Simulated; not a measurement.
Run report: NaH, molecular dynamics (part 2 of 2)

Continued. System: NaH (16 atoms in the cell). Method: DFT PBEsol, scalar-relativistic, plane waves, PAW, no spin polarisation; cutoff 420 eV, 2×2×2 k-mesh, Fermi–Dirac smearing of 0.1034 eV. The structure derives from an entry of the Crystallography Open Database. Some settings of this run were made unusual or wrong on purpose.

Geometry of the input (Å; fractional positions):
```
-4.9442  -4.9442  0.0000
0.0000  -4.9442  4.9442
-4.9442  0.0000  4.9442
Na 0.5000  -0.0000  0.0000
Na 0.0000  0.0000  0.0000
Na 0.5000  0.5000  0.0000
Na 0.0000  0.5000  -0.0000
Na 0.5000  -0.0000  0.5000
Na 0.0000  -0.0000  0.5000
Na 0.5000  0.5000  0.5000
Na 0.0000  0.5000  0.5000
H  0.7500  0.2500  0.2500
H  0.2500  0.2500  0.2500
H  0.7500  0.7500  0.2500
H  0.2500  0.7500  0.2500
H  0.7500  0.2500  0.7500
H  0.2500  0.2500  0.7500
H  0.7500  0.7500  0.7500
H  0.2500  0.7500  0.7500
```

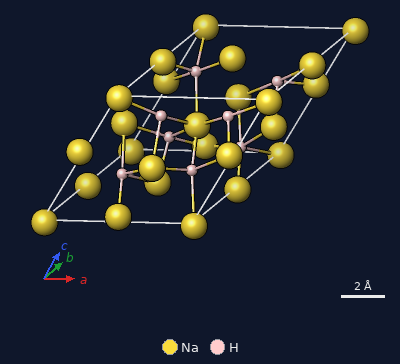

**Figure 1.** The geometry at step 16 of the log (ball-and-stick view of the cell of the calculation, seen at an oblique angle).

## Output, continued
```
--- Forces (eV/Å), atoms counted from 1 ---
  atom   1  Na     0.53233773     0.01110007    -0.12810705
  atom   2  Na    -0.17749068    -0.09284655     0.13968134
  atom   3  Na    -0.15807465    -0.24147251    -0.34624903
  atom   4  Na    -0.03067097     0.45041240     0.20660012
  atom   5  Na    -0.30467718    -0.10916076     0.86850897
  atom   6  Na     0.54609179    -0.34285497    -0.24840660
  atom   7  Na     0.01804386    -0.30076930     0.08533095
  atom   8  Na     0.10645937     0.41049721     0.02710672
  atom   9  H      0.05022332     0.30519238     0.27147085
  atom  10  H     -0.37948482    -0.07780081    -0.19089648
  atom  11  H      0.01295970    -0.26621555    -0.20709129
  atom  12  H      0.10205730    -0.31787973    -0.12467600
  atom  13  H      0.11082300     0.20691427    -0.21271902
  atom  14  H     -0.30205506     0.26512745    -0.16685822
  atom  15  H      0.00868901    -0.26653051    -0.08194378
  atom  16  H     -0.13523214     0.36633719     0.10822812
  max |Σ_I F_I| component: 5.03e-5 eV/Å
--- Stress (GPa, compression-positive) ---
        0.129808       0.060169      -0.342712
        0.060169      -1.089016      -0.222603
       -0.342712      -0.222603      -0.339679
  P = ⅓ Tr σ = -0.4330 GPa (-4.330 kbar)
--- MD trajectory: 30 steps, t = 0.0 → 60.0 fs ---
  final state: T = 591.7 K   F+E_penalty+E_count = -11933.96474245 eV   E_kin = 1.147306 eV
  conserved energy: peak-to-peak 1.886e-2 eV (1.179e-3 eV/atom) over 60.0 fs
```

## Trajectory as extended XYZ (Å, eV, eV/Å), 12 of the 31 frames kept, from step=0 to step=30
```
16
Lattice="-4.9442 -4.9442 0.0000 0.0000 -4.9442 4.9442 -4.9442 0.0000 4.9442" Properties=species:S:1:pos:R:3:forces:R:3 step=0 time_fs=0.0 energy=-11935.14742 temperature=1200.0 pressure_GPa=-0.80
Na   -2.4721   -2.4721    0.0000    0.0000   0.0000   0.0000
Na    0.0000    0.0000    0.0000    0.0000   0.0000   0.0000
Na   -2.4721   -4.9442    2.4721    0.0000   0.0000   0.0000
Na    0.0000   -2.4721    2.4721    0.0000   0.0000   0.0000
Na   -4.9442   -2.4721    2.4721    0.0000   0.0000   0.0000
Na   -2.4721    0.0000    2.4721    0.0000   0.0000   0.0000
Na   -4.9442   -4.9442    4.9442    0.0000   0.0000   0.0000
Na   -2.4721   -2.4721    4.9442    0.0000   0.0000   0.0000
H    -4.9442   -4.9442    2.4721    0.0000   0.0000   0.0000
H    -2.4721   -2.4721    2.4721    0.0000   0.0000   0.0000
H    -4.9442   -7.4163    4.9442    0.0000   0.0000   0.0000
H    -2.4721   -4.9442    4.9442    0.0000   0.0000   0.0000
H    -7.4163   -4.9442    4.9442    0.0000   0.0000   0.0000
H    -4.9442   -2.4721    4.9442    0.0000   0.0000   0.0000
H    -7.4163   -7.4163    7.4163    0.0000   0.0000   0.0000
H    -4.9442   -4.9442    7.4163    0.0000   0.0000   0.0000
16
Lattice="-4.9442 -4.9442 0.0000 0.0000 -4.9442 4.9442 -4.9442 0.0000 4.9442" Properties=species:S:1:pos:R:3:forces:R:3 step=3 time_fs=6.0 energy=-11934.53940 temperature=890.7 pressure_GPa=-0.45
Na   -2.5254   -2.4410    0.0283    0.0580   0.0413  -0.0116
Na    0.0272   -0.0421   -0.0106   -0.0873  -0.0522   0.1319
Na   -2.4340   -4.9306    2.5185   -0.1007  -0.0811  -0.1272
Na    0.0207   -2.5134    2.4741   -0.1399   0.0794  -0.0642
Na   -4.9091   -2.4629    2.3937   -0.0388  -0.2155   0.1240
Na   -2.5248    0.0486    2.5102    0.0841  -0.1158  -0.1063
Na   -4.9558   -4.9254    4.9361   -0.0474  -0.0459  -0.1676
Na   -2.4561   -2.4994    4.9448   -0.1167   0.1554   0.0548
H    -4.7418   -5.2693    2.2932   -0.3506   0.5448   0.3010
H    -2.2678   -2.4169    2.6122   -0.2317  -0.0649  -0.2260
H    -5.1253   -7.5371    5.1140    0.2965   0.0111  -0.2869
H    -2.5734   -4.8127    4.9505    0.0678  -0.2447   0.0184
H    -7.5657   -4.8726    5.0434    0.2207   0.0888  -0.3205
H    -4.9830   -2.3614    4.7340   -0.0922  -0.2428   0.0721
H    -7.6977   -7.2248    7.2798    0.3420  -0.4663   0.2422
H    -5.0434   -5.3015    7.1072    0.1360   0.6083   0.3659
16
Lattice="-4.9442 -4.9442 0.0000 0.0000 -4.9442 4.9442 -4.9442 0.0000 4.9442" Properties=species:S:1:pos:R:3:forces:R:3 step=5 time_fs=10.0 energy=-11933.94015 temperature=586.3 pressure_GPa=-0.10
Na   -2.5605   -2.4200    0.0470    0.1055   0.0404  -0.0443
Na    0.0447   -0.0706   -0.0167   -0.1524  -0.0464   0.2266
Na   -2.4094   -4.9222    2.5485   -0.1562  -0.1339  -0.1956
Na    0.0334   -2.5403    2.4750   -0.3125   0.0670  -0.0417
Na   -4.8860   -2.4584    2.3424   -0.0411  -0.4466   0.2722
Na   -2.5593    0.0801    2.5349    0.1433  -0.1425  -0.1535
Na   -4.9639   -4.9131    4.9295   -0.0750  -0.0086  -0.3259
Na   -2.4463   -2.5164    4.9457   -0.1736   0.2249   0.0848
H    -4.6663   -5.3941    2.2248   -0.4326   0.7744   0.3704
H    -2.1708   -2.3911    2.6675   -0.3656  -0.0936  -0.3023
H    -5.1961   -7.6156    5.1789    0.3966   0.0040  -0.4466
H    -2.6294   -4.7663    4.9577    0.0892  -0.3523   0.0054
H    -7.6280   -4.8101    5.0554    0.3223   0.0778  -0.3833
H    -5.0244   -2.3285    4.6063   -0.0927  -0.2932   0.1509
H    -7.8272   -7.1756    7.2297    0.6100  -0.5849   0.2678
H    -5.0866   -5.4374    6.9630    0.1349   0.9136   0.5151
16
Lattice="-4.9442 -4.9442 0.0000 0.0000 -4.9442 4.9442 -4.9442 0.0000 4.9442" Properties=species:S:1:pos:R:3:forces:R:3 step=8 time_fs=16.0 energy=-11933.91433 temperature=571.1 pressure_GPa=0.02
Na   -2.6117   -2.3880    0.0745    0.2032   0.0088  -0.1279
Na    0.0689   -0.1139   -0.0229   -0.1734  -0.0710   0.2797
Na   -2.3746   -4.9113    2.5909   -0.2502  -0.1930  -0.2594
Na    0.0484   -2.5796    2.4758   -0.4014   0.1927  -0.0167
Na   -4.8519   -2.4571    2.2689   -0.1102  -0.4007   0.3417
Na   -2.6091    0.1256    2.5698    0.2546  -0.1267  -0.1970
Na   -4.9770   -4.8947    4.9152   -0.1282   0.0913  -0.5113
Na   -2.4338   -2.5392    4.9479   -0.1651   0.1930   0.0616
H    -4.6739   -5.3641    2.2276   -0.3378   0.6191   0.3446
H    -2.1330   -2.3795    2.6645   -0.4379  -0.1047  -0.2790
H    -5.1904   -7.7288    5.1478    0.3413   0.1236  -0.4400
H    -2.6864   -4.7967    4.9691    0.1329  -0.3164  -0.0217
H    -7.6297   -4.6998    4.9676    0.2899  -0.1000  -0.2572
H    -5.1097   -2.3592    4.4630    0.0101  -0.1798   0.2913
H    -7.8431   -7.2644    7.2277    0.6443  -0.4316   0.1653
H    -5.1135   -5.3867    6.8986    0.1280   0.6953   0.6259
16
Lattice="-4.9442 -4.9442 0.0000 0.0000 -4.9442 4.9442 -4.9442 0.0000 4.9442" Properties=species:S:1:pos:R:3:forces:R:3 step=11 time_fs=22.0 energy=-11934.40816 temperature=820.4 pressure_GPa=-0.25
Na   -2.6597   -2.3559    0.1000    0.3603  -0.1081  -0.2226
Na    0.0906   -0.1582   -0.0249   -0.1340  -0.0748   0.2354
Na   -2.3435   -4.9031    2.6296   -0.3231  -0.1554  -0.2357
Na    0.0577   -2.6161    2.4763   -0.2487   0.3325  -0.0151
Na   -4.8195   -2.4618    2.2005   -0.2339  -0.2367   0.3906
Na   -2.6550    0.1691    2.6018    0.3867  -0.2311  -0.2843
Na   -4.9921   -4.8749    4.8935   -0.1852   0.1618  -0.4283
Na   -2.4237   -2.5592    4.9510   -0.0926   0.0560  -0.0413
H    -4.7931   -5.1292    2.3441   -0.0679   0.1381   0.1268
H    -2.2405   -2.4031    2.5686   -0.3049  -0.0793  -0.1297
H    -5.0718   -7.7965    4.9721    0.1044   0.3288  -0.1692
H    -2.6985   -4.9312    4.9733    0.1383  -0.0845  -0.0391
H    -7.5362   -4.6263    4.7982    0.0909  -0.3537   0.1357
H    -5.1891   -2.4491    4.4184    0.1993   0.0474   0.3698
H    -7.6526   -7.4923    7.2798    0.1555   0.0976  -0.0542
H    -5.0950   -5.1032    7.0391    0.1548   0.1612   0.3612
16
Lattice="-4.9442 -4.9442 0.0000 0.0000 -4.9442 4.9442 -4.9442 0.0000 4.9442" Properties=species:S:1:pos:R:3:forces:R:3 step=14 time_fs=28.0 energy=-11934.19360 temperature=712.2 pressure_GPa=-0.19
Na   -2.7022   -2.3257    0.1222    0.5653  -0.3493  -0.3209
Na    0.1103   -0.2036   -0.0235   -0.1355   0.0452   0.1812
Na   -2.3173   -4.8974    2.6646   -0.3265  -0.0839  -0.2169
Na    0.0631   -2.6475    2.4766   -0.1802   0.5774  -0.0772
Na   -4.7907   -2.4703    2.1382   -0.3540  -0.2584   0.5397
Na   -2.6951    0.2087    2.6293    0.4658  -0.5549  -0.4055
Na   -5.0099   -4.8527    4.8654   -0.1645   0.2078  -0.2619
Na   -2.4150   -2.5783    4.9535   -0.0526  -0.0036  -0.1293
H    -4.9369   -4.8439    2.5008    0.1670  -0.2611  -0.2102
H    -2.4501   -2.4532    2.4301   -0.0426  -0.0237   0.1008
H    -4.9183   -7.7578    4.7409   -0.1723   0.3064   0.2191
H    -2.6654   -5.0915    4.9642    0.0617   0.2683  -0.0443
H    -7.4099   -4.6691    4.6784   -0.0739  -0.4164   0.5926
H    -5.2014   -2.5233    4.4991    0.3307   0.2409   0.3695
H    -7.4010   -7.6810    7.3126   -0.1176   0.7620  -0.2720
H    -5.0276   -4.7655    7.2999    0.0291  -0.4567  -0.0646
16
Lattice="-4.9442 -4.9442 0.0000 0.0000 -4.9442 4.9442 -4.9442 0.0000 4.9442" Properties=species:S:1:pos:R:3:forces:R:3 step=16 time_fs=32.0 energy=-11933.88484 temperature=555.9 pressure_GPa=0.09
Na   -2.7261   -2.3082    0.1344    0.6909  -0.4641  -0.3742
Na    0.1222   -0.2336   -0.0209   -0.1339   0.1257   0.1867
Na   -2.3025   -4.8943    2.6861   -0.3017  -0.0831  -0.2633
Na    0.0651   -2.6637    2.4762   -0.1682   0.9715  -0.2465
Na   -4.7743   -2.4781    2.1010   -0.5087  -0.2395   0.5771
Na   -2.7180    0.2309    2.6445    0.5396  -0.5235  -0.3488
Na   -5.0232   -4.8363    4.8443   -0.1049   0.1705  -0.2136
Na   -2.4097   -2.5909    4.9542   -0.0490   0.0433  -0.1474
H    -5.0060   -4.6952    2.5729    0.2282  -0.4458  -0.3493
H    -2.6034   -2.4924    2.3519    0.2161   0.0179   0.2492
H    -4.8426   -7.6721    4.6200   -0.2849   0.2172   0.4704
H    -2.6296   -5.1552    4.9499    0.0252   0.4755  -0.0219
H    -7.3367   -4.7762    4.7004   -0.1736  -0.3354   0.5790
H    -5.1492   -2.5313    4.6237    0.3169   0.2456   0.3456
H    -7.2510   -7.6782    7.2879   -0.1969   0.7673  -0.2408
H    -4.9738   -4.6144    7.4712   -0.0953  -0.9431  -0.2021
16
Lattice="-4.9442 -4.9442 0.0000 0.0000 -4.9442 4.9442 -4.9442 0.0000 4.9442" Properties=species:S:1:pos:R:3:forces:R:3 step=19 time_fs=38.0 energy=-11933.89740 temperature=560.0 pressure_GPa=0.37
Na   -2.7529   -2.2876    0.1479    0.8077  -0.3279  -0.3591
Na    0.1385   -0.2769   -0.0146   -0.1122   0.1681   0.3087
Na   -2.2841   -4.8908    2.7149   -0.2846  -0.1735  -0.4178
Na    0.0659   -2.6759    2.4721   -0.1924   0.9245  -0.3748
Na   -4.7567   -2.4926    2.0525   -0.8167  -0.1039   0.5310
Na   -2.7451    0.2581    2.6631    0.7734  -0.2849  -0.1758
Na   -5.0442   -4.8096    4.8100   -0.0251   0.0713  -0.1802
Na   -2.4023   -2.6092    4.9533   -0.0514   0.1754  -0.1277
H    -5.0466   -4.6028    2.5822    0.1604  -0.5152  -0.3150
H    -2.7558   -2.5445    2.3093    0.6271   0.0650   0.3309
H    -4.8103   -7.4850    4.5750   -0.2702   0.0838   0.4706
H    -2.5693   -5.1158    4.9257   -0.0082   0.4152   0.0852
H    -7.2806   -5.0226    4.8830   -0.2608  -0.0013   0.1446
H    -4.9861   -2.4820    4.9071    0.1327  -0.0296   0.2430
H    -7.0893   -7.4745    7.1941   -0.3669   0.2346   0.1113
H    -4.9209   -4.6526    7.6696   -0.1127  -0.7016  -0.2748
16
Lattice="-4.9442 -4.9442 0.0000 0.0000 -4.9442 4.9442 -4.9442 0.0000 4.9442" Properties=species:S:1:pos:R:3:forces:R:3 step=22 time_fs=44.0 energy=-11933.92949 temperature=574.6 pressure_GPa=0.31
Na   -2.7677   -2.2718    0.1562    0.7891  -0.0331  -0.2475
Na    0.1531   -0.3178   -0.0034   -0.0990   0.0912   0.5088
Na   -2.2701   -4.8900    2.7373   -0.2736  -0.2401  -0.5327
Na    0.0639   -2.6744    2.4630   -0.2278   0.5876   0.0198
Na   -4.7510   -2.5087    2.0120   -0.7582  -0.0109   0.5627
Na   -2.7608    0.2806    2.6788    0.8312  -0.2860  -0.1881
Na   -5.0658   -4.7817    4.7730   -0.0204  -0.0103  -0.0981
Na   -2.3958   -2.6249    4.9507   -0.0359   0.2667  -0.0436
H    -5.0335   -4.6792    2.4876    0.0320  -0.2661  -0.0984
H    -2.7084   -2.5748    2.3741    0.4848   0.0851   0.1703
H    -4.8662   -7.2713    4.6812   -0.0679  -0.1140   0.0850
H    -2.5124   -4.9423    4.9308   -0.0532   0.0095   0.1837
H    -7.3078   -5.2644    5.1168   -0.1330   0.4985  -0.2697
H    -4.7798   -2.4439    5.2670   -0.1345  -0.3229  -0.1683
H    -7.0481   -7.1888    7.1392   -0.3421  -0.3068   0.4849
H    -4.9032   -4.9203    7.7714    0.0085   0.0515  -0.3687
16
Lattice="-4.9442 -4.9442 0.0000 0.0000 -4.9442 4.9442 -4.9442 0.0000 4.9442" Properties=species:S:1:pos:R:3:forces:R:3 step=25 time_fs=50.0 energy=-11933.54447 temperature=380.5 pressure_GPa=0.23
Na   -2.7707   -2.2566    0.1606    0.6853   0.1230  -0.1788
Na    0.1661   -0.3575    0.0151   -0.1114  -0.0874   0.5149
Na   -2.2601   -4.8926    2.7520   -0.2378  -0.1426  -0.4653
Na    0.0583   -2.6636    2.4547   -0.3435   0.5122   0.8156
Na   -4.7565   -2.5251    1.9802   -0.5359  -0.0142   0.7353
Na   -2.7642    0.2988    2.6916    0.7195  -0.3290  -0.2837
Na   -5.0876   -4.7540    4.7346    0.0147  -0.0556   0.0347
Na   -2.3897   -2.6364    4.9474   -0.0071   0.4587   0.0875
H    -5.0072   -4.8443    2.3598   -0.0239   0.1006   0.1501
H    -2.5017   -2.5770    2.4950    0.0353   0.0602  -0.0870
H    -4.9449   -7.0955    4.8203    0.1523  -0.2685  -0.1985
H    -2.4722   -4.7661    4.9944   -0.0400  -0.4212   0.1182
H    -7.3811   -5.3424    5.2639    0.0074   0.7127  -0.4550
H    -4.6141   -2.5056    5.5514   -0.2083  -0.2486  -1.0891
H    -7.1216   -7.0070    7.2417   -0.1993  -0.7500   0.5261
H    -4.8837   -5.1836    7.7533    0.0927   0.3495  -0.2250
16
Lattice="-4.9442 -4.9442 0.0000 0.0000 -4.9442 4.9442 -4.9442 0.0000 4.9442" Properties=species:S:1:pos:R:3:forces:R:3 step=27 time_fs=54.0 energy=-11933.54430 temperature=380.9 pressure_GPa=0.16
Na   -2.7668   -2.2456    0.1620    0.6274   0.1404  -0.1856
Na    0.1739   -0.3845    0.0318   -0.1387  -0.1413   0.3745
Na   -2.2555   -4.8956    2.7577   -0.1945  -0.1161  -0.4111
Na    0.0518   -2.6521    2.4551   -0.3192   0.5409   0.8347
Na   -4.7649   -2.5362    1.9650   -0.4473  -0.0559   0.8288
Na   -2.7602    0.3082    2.6979    0.6404  -0.3255  -0.3130
Na   -5.1021   -4.7360    4.7092    0.0489  -0.0894   0.0982
Na   -2.3858   -2.6404    4.9458    0.0246   0.5798   0.1231
H    -4.9931   -4.9434    2.2977   -0.0208   0.2641   0.2722
H    -2.3470   -2.5664    2.5649   -0.1732   0.0078  -0.1886
H    -4.9734   -7.0264    4.8810    0.1803  -0.3084  -0.2798
H    -2.4534   -4.7192    5.0612    0.0114  -0.5620   0.0217
H    -7.4315   -5.2624    5.2787    0.0779   0.5941  -0.4403
H    -4.5433   -2.5971    5.5593   -0.2414  -0.1587  -1.0997
H    -7.2121   -7.0187    7.4106   -0.1333  -0.7860   0.4119
H    -4.8549   -5.2979    7.6943    0.0575   0.4163  -0.0472
16
Lattice="-4.9442 -4.9442 0.0000 0.0000 -4.9442 4.9442 -4.9442 0.0000 4.9442" Properties=species:S:1:pos:R:3:forces:R:3 step=30 time_fs=60.0 energy=-11933.96474 temperature=591.7 pressure_GPa=0.11
Na   -2.7532   -2.2276    0.1618    0.5323   0.0111  -0.1281
Na    0.1838   -0.4267    0.0613   -0.1775  -0.0928   0.1397
Na   -2.2510   -4.9019    2.7613   -0.1581  -0.2415  -0.3462
Na    0.0386   -2.6281    2.4648   -0.0307   0.4504   0.2066
Na   -4.7830   -2.5535    1.9527   -0.3047  -0.1092   0.8685
Na   -2.7464    0.3183    2.7034    0.5461  -0.3429  -0.2484
Na   -5.1232   -4.7103    4.6723    0.0180  -0.3008   0.0853
Na   -2.3794   -2.6394    4.9448    0.1065   0.4105   0.0271
H    -4.9756   -5.0151    2.2832    0.0502   0.3052   0.2715
H    -2.1710   -2.5514    2.6157   -0.3795  -0.0778  -0.1909
H    -4.9701   -7.0099    4.8941    0.0130  -0.2662  -0.2071
H    -2.4185   -4.8016    5.1628    0.1021  -0.3179  -0.1247
H    -7.4831   -4.9846    5.1818    0.1108   0.2069  -0.2127
H    -4.5120   -2.7673    5.2957   -0.3021   0.2651  -0.1669
H    -7.3821   -7.2432    7.7677    0.0087  -0.2665  -0.0819
H    -4.8020   -5.3512    7.5977   -0.1352   0.3663   0.1082
```

## Outcome

- outcome: finished
- mean temperature over the second half: 514 K
- trajectory: 30 steps, 60 fs
- ensemble: nve
- temperature in the input: 1200.0 K
- time step: 2.0 fs
- space group of the start (tolerance 0.01 Å): Fm-3m (225)
- electrons treated: 80
- potential energy (free energy of the electrons) (last step): −11933.9647 eV
- Fermi energy (last step): 2.392 eV
- pressure (without the kinetic term) (last step): −0.43 GPa
- largest force (length of the vector) (last step): 0.927 eV/Å
- wall time: 32 s (CPU time 1.9 min)
- peak memory: 0.62 GiB

## Diagnosis

Some settings of this run were drawn to be unusual or wrong. It finished; results that depend on the unusual settings are not reference values. The k-point mesh is coarse (a preliminary or cheap run), so energies and forces are approximate. The program warns: the SCF threshold is looser than advised for the printed stress. So short a trajectory is not equilibrated.
